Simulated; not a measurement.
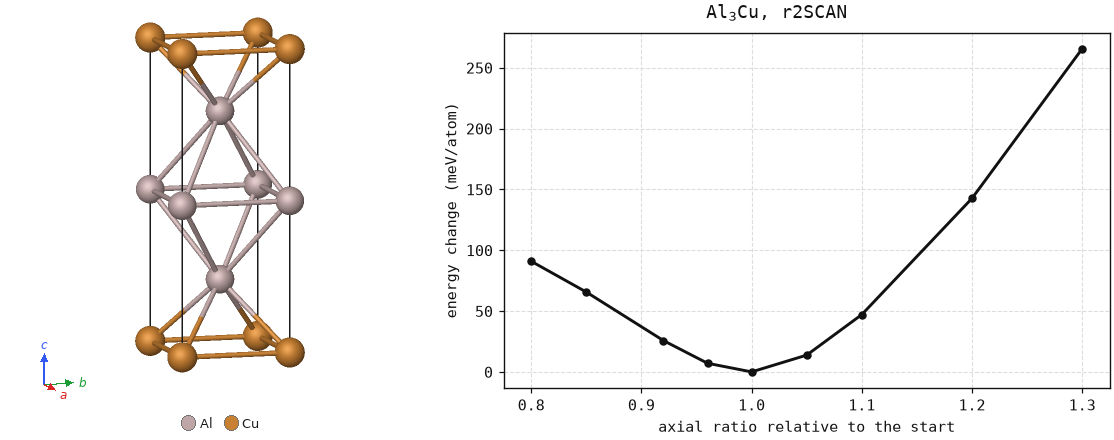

The plot gives the computed energy change against relative axial ratio for Al₃Cu, space group P4/mmm (No. 123). The cell is drawn beside the plot.

The given structure:
```
CELL_PARAMETERS angstrom
2.77378 0.00000 0.00000
0.00000 2.77378 0.00000
0.00000 0.00000 7.59186
ATOMIC_POSITIONS crystal
Al 0.00000 0.00000 0.50000
Al 0.50000 0.50000 0.22264
Al 0.50000 0.50000 0.77736
Cu 0.00000 0.00000 0.00000
```

How it was computed, with an electronic-structure code: deformation of a crystal at fixed volume, lengths along the axis scaled against those across it, fractional coordinates fixed, by plane-wave density functional theory with PAW datasets, free energies less that of the undisturbed cell; scalar-relativistic. Level: r2SCAN, no spin polarisation.

```csv
setting,value
wave cutoff,500 eV
k mesh,18×18×8
occupations,Gaussian
smearing width,0.15 eV
k shift,"(0, 0, 0) (mesh steps)"
start,relaxed
path,tetragonal
axis direction,"(0, 0, 1) (Cartesian unit vector)"
```

Where does the curve of the energy change have its lowest point?

The lowest computed point is at relative axial ratio 1.00 (0 meV/atom).

Keep in mind: the atomic fractions, and in a volume scan the shape, are frozen while scaling, which makes layered, chain and framework solids too stiff.

The computed values:

```json
{"axial ratio relative to the start": "0.80", "energy change (meV/atom)": "91"}
{"axial ratio relative to the start": "0.85", "energy change (meV/atom)": "66"}
{"axial ratio relative to the start": "0.92", "energy change (meV/atom)": "26"}
{"axial ratio relative to the start": "0.96", "energy change (meV/atom)": "7"}
{"axial ratio relative to the start": "1.00", "energy change (meV/atom)": "0"}
{"axial ratio relative to the start": "1.05", "energy change (meV/atom)": "14"}
{"axial ratio relative to the start": "1.10", "energy change (meV/atom)": "47"}
{"axial ratio relative to the start": "1.20", "energy change (meV/atom)": "143"}
{"axial ratio relative to the start": "1.30", "energy change (meV/atom)": "266"}
```

Timing: 9 of the runs behind this (r2SCAN single point; inputs of 4 atoms) took 8.6 to 13 s of wall time each (median 10 s), on one thread of AMD EPYC 9R45 (Zen 5). Launch command: `dft run input.yaml --threads 1 --pin off --max-ram 2560MiB --backend cpu --events-out ev --progress --plain --runs-dir out`. The hosts were shared, and the program was a development build.
